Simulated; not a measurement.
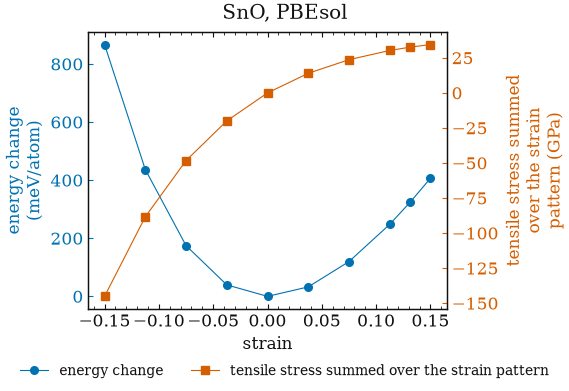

Plotted: energy change and tensile stress summed over the strain pattern against strain for SnO, space group Pmn2_1 (No. 31).

Cell as given: a = 3.316 Å, b = 5.705 Å, c = 3.894 Å, α = 90.00°, β = 90.00°, γ = 90.00°; 4 atoms.

Method: homogeneous strain of a crystal along one Voigt pattern with engineering shear, fractional coordinates fixed, by plane-wave density functional theory with PAW datasets, free energies less that of the undisturbed cell; scalar-relativistic. Level: PBEsol, no spin polarisation.

wave cutoff 420 eV; k mesh 8×6×8; occupations Gaussian; smearing width 0.05 eV; k shift (0, 0, 0) (mesh steps); start relaxed; strain pattern (1, 1, 0, 0, 0, 0) (xx yy zz yz xz xy with engineering shear).

The numbers behind the figure:

```
 strain  energy change (meV/atom)  tensile stress summed over the strain pattern (GPa)
-0.1500                       867                                                 -145
-0.1125                       437                                                  -88
-0.0750                       175                                                  -48
-0.0375                        40                                                  -20
 0.0000                         0                                                    0
 0.0375                        33                                                   14
 0.0750                       120                                                   24
 0.1125                       248                                                   30
 0.1312                       324                                                   33
 0.1500                       407                                                   34
```

Run times: 10 of the runs behind this (PBEsol single point; inputs of 4 atoms) took 9.3 to 16 s of wall time each (median 11 s), on one thread (processor not recorded). The program was a development build.
